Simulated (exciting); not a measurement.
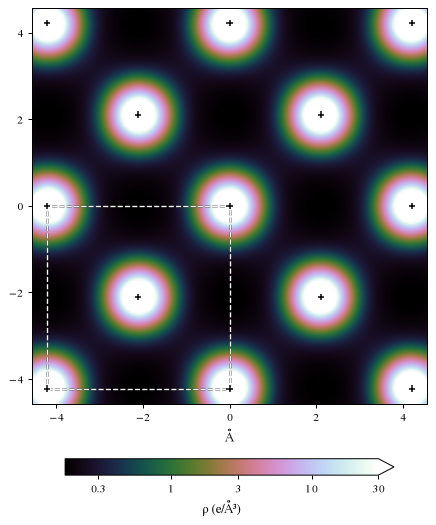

The electron density on a plane through atoms (crosses mark nuclei in the plane).

These are results of Kohn-Sham DFT of a periodic cell, PBEsol, all-electron LAPW+lo, shipped species files in exciting sodium, not measurements.

Candidates:
A. Ta, a = 4.22 Å, b = 4.22 Å, c = 4.22 Å, α = 90.00°, β = 90.00°, γ = 90.00°. Space group Fm-3m.
B. MgSi, a = 2.91 Å, b = 2.91 Å, c = 4.10 Å, α = 90.00°, β = 90.00°, γ = 90.00°. Space group P1; a cell that goes back to a database of computed crystals (as listed there, or changed since), not necessarily the ambient phase.
C. Pb, a = 4.92 Å, b = 4.94 Å, c = 3.46 Å, α = 89.85°, β = 134.24°, γ = 90.26°. Space group P-1.

**Which candidate gave the map?**

Candidate A: Ta on the (010) plane of the conventional cell, which holds Ta. Ta–Ta (2.98 Å): the density is about 0.27 e/Å³ at the midpoint.

Run times: 3 timed runs behind this (PBEsol single point) needed 42 s to 12 min of wall time each, on one thread of Arm Neoverse V1 or Arm Neoverse V2. Launch command: `OMP_NUM_THREADS=1 exciting_smp`. The hosts were shared with other jobs, which can slow a run.
